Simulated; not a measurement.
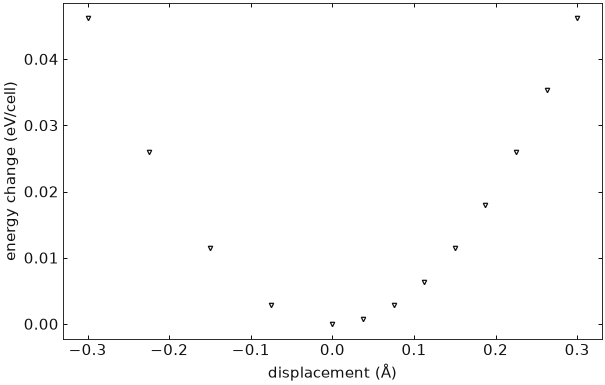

The figure shows the energy change against displacement for CsBr, space group Pm-3m (No. 221).

The given structure:
```yaml
crystal:
  lattice:
    - [4.28600, 0.00000, 0.00000]
    - [0.00000, 4.28600, 0.00000]
    - [0.00000, 0.00000, 4.28600]
  atoms:
    - { symbol: Cs, position: [0.00000, 0.00000, 0.00000] }
    - { symbol: Br, position: [0.50000, 0.50000, 0.50000] }
```

Calculation: all atoms of one element of a crystal moved along a line, all else fixed, by plane-wave density functional theory with PAW datasets, free energies less that of the undisturbed cell, pressure positive in compression; scalar-relativistic. Level: r2SCAN, no spin polarisation.

wave cutoff 500 eV; k mesh 6×6×6; occupations Gaussian; smearing width 0.05 eV; k shift (0, 0, 0) (mesh steps); start as given; moved element Br; direction (0, 0, 1) (Cartesian unit vector).

The points at displacement −0.225, −0.075, 0.15 and 0.3 follow from computed ones by symmetry.

From this curve and the settings, what does the calculation give for the force along the direction (sum over moved atoms), pressure and gap on the k mesh at the same points?

The force along the direction (sum over moved atoms) falls from 0.3107 eV/Å at displacement −0.3000 Å to −0.3107 eV/Å at 0.3000 Å, and changes sign near 0.000 Å. The pressure goes from 0.879 GPa at displacement −0.3000 Å to 0.879 GPa at 0.3000 Å, not monotonically, with a low of 0.434 GPa at 0.0000 Å. The gap on the k mesh stays open and runs from 5.302 eV at displacement −0.3000 Å to 5.302 eV at 0.3000 Å, with its largest value, 5.303 eV, at −0.2250 Å.

```
displacement (Å)  force along the direction (sum over moved atoms) (eV/Å)  pressure (GPa)  gap on the k mesh (eV)
         -0.3000                                                   0.3107           0.879                   5.302
         -0.2250                                                   0.2312           0.685                   5.303
         -0.1500                                                   0.1532           0.545                   5.303
         -0.0750                                                   0.0763           0.462                   5.302
          0.0000                                                   0.0000           0.434                   5.302
          0.0375                                                  -0.0381           0.441                   5.302
          0.0750                                                  -0.0763           0.462                   5.302
          0.1125                                                  -0.1147           0.497                   5.302
          0.1500                                                  -0.1532           0.545                   5.303
          0.1875                                                  -0.1920           0.608                   5.303
          0.2250                                                  -0.2312           0.685                   5.303
          0.2625                                                  -0.2707           0.775                   5.303
          0.3000                                                  -0.3107           0.879                   5.302
```

Keep in mind: reference crystal is not relaxed.

Cost: 8 of the runs behind this (r2SCAN single point; inputs of 2 atoms) took 7.7 to 10 s of wall time each (median 8.1 s), on one thread of Arm Neoverse N1 or Arm Neoverse V2. Launch command of the longest: `dft run input.yaml --threads 1 --pin off --max-ram 2560MiB --backend cpu --events-out ev --progress --plain --runs-dir out`. The hosts were shared, so the times are rough. The program was a development build.
